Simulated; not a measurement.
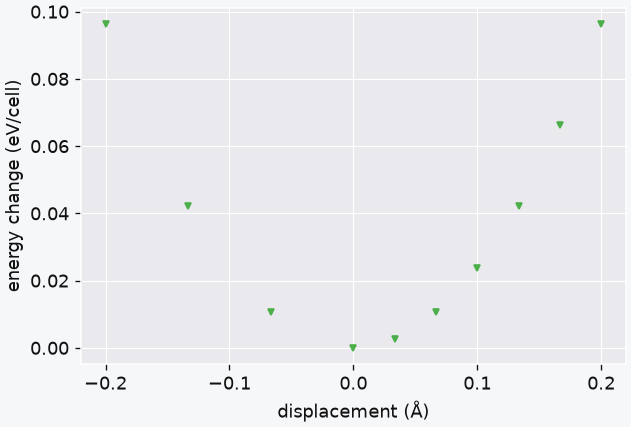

The plot gives the computed energy change against displacement.

How it was computed, with an electronic-structure code: one atom of a crystal moved along a line, all else fixed, by plane-wave density functional theory with PAW datasets, free energies less that of the undisturbed cell, pressure positive in compression; scalar-relativistic. Level: PBEsol, no spin polarisation.

For which of these solids was it computed?
A. CdTe, F-43m (No. 216), 34.2 Å³/atom, direction [-0.70711, 0.70711, 0.0], moved atom 1
B. NiO₂, P-3m1 (No. 164), 10.9 Å³/atom, direction [0.0, 0.0, 1.0], moved atom 1
C. TiAl, Pm-3m (No. 221), 15.7 Å³/atom, direction [0.57735, -0.57735, -0.57735], moved atom 5

Answer. A, CdTe: energy change from 0.0000 eV/cell to 0.0963 eV/cell. The others give: NiO₂, energy change from 0.00 eV/cell to 1.25 eV/cell; TiAl, energy change from 0.0000 eV/cell to 0.1457 eV/cell.

For NiO₂, limits of the calculation: run without spin, though Ni often carries a moment.

Timing: 19 of the runs behind this (PBEsol single point; inputs of 8 to 12 atoms) needed 6.2 to 47 s of wall time each (median 41 s), on one thread of AMD EPYC 9R45 (Zen 5) or Intel Xeon 6975P-C (Granite Rapids). The hosts were shared with other jobs. The program was a development build.
